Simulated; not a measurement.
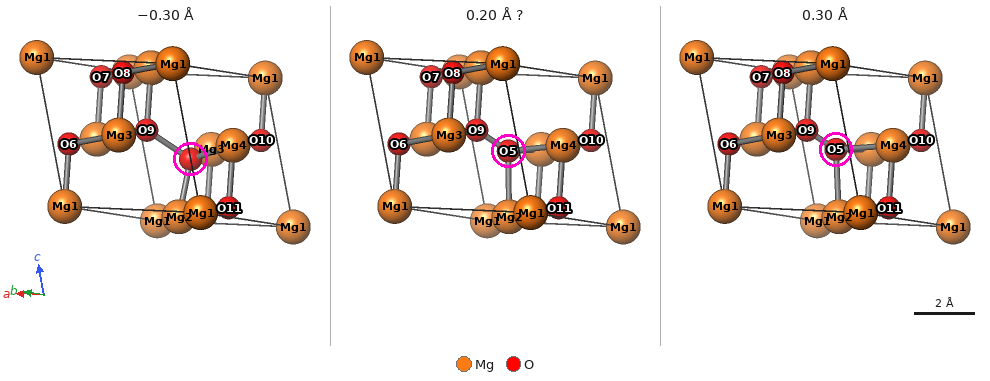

Energy scan for crystalline MgO2 (R-3m), in which an O atom (one in each cell of 12 atoms) is moved towards the nearest copy of atom 9 (O) at 1.493 Å, all else fixed. The picture is a ball-and-stick view of the cell of the calculation, seen from a free direction. The ringed atoms are those of the scanned coordinate.

Theory: DFT r2SCAN, scalar-relativistic, plane waves, PAW. Set-up: plane-wave cutoff 500 eV; k-point mesh 6 × 6 × 6; occupations gaussian; smearing width 0.05 eV; no spin polarisation. Energies (free energies at the smearing named) are counted from the cell as listed in its source, which wasn't relaxed.

```
displacement (Å)  E − E(ref) (meV/cell)
           −0.30                    800
           −0.20                    421
           −0.10                    131
            0.00                      0
            0.05                     25
            0.10                    133
            0.15                    350
            0.20                      ?
            0.25                   1229
            0.30                   1974
```

Q: One row is withheld. What is its energy?

A: A straight line between the two neighbours gives 790 meV/cell. A cubic through the four nearest rows (0.10, 0.15, 0.25, 0.30) gives, with Lagrange weights, (−0.1667)(133) + (0.6667)(350) + (0.6667)(1229) + (−0.1667)(1974) = 701 meV/cell. The calculation gives 703 meV/cell, so the cubic is 2 meV/cell too low and the straight line 87 meV/cell too high, as the curve bends upwards here.

The whole profile:

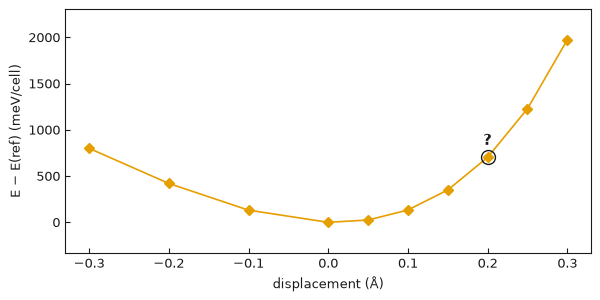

Run times: 10 of the runs behind this (r2SCAN single point; inputs of 12 atoms) took 8.6 to 52 s of wall time each (median 9.1 s), on 1 to 2 threads of Intel Xeon 6975P-C (Granite Rapids) or Intel Xeon at 2.5 GHz (Skylake/Cascade Lake). Launch command of the longest: `dft run input.yaml --threads 1 --pin off --max-ram 2560MiB --backend cpu --events-out ev --progress --plain --runs-dir out`. The hosts were shared, so the times are rough. The program was a development build.
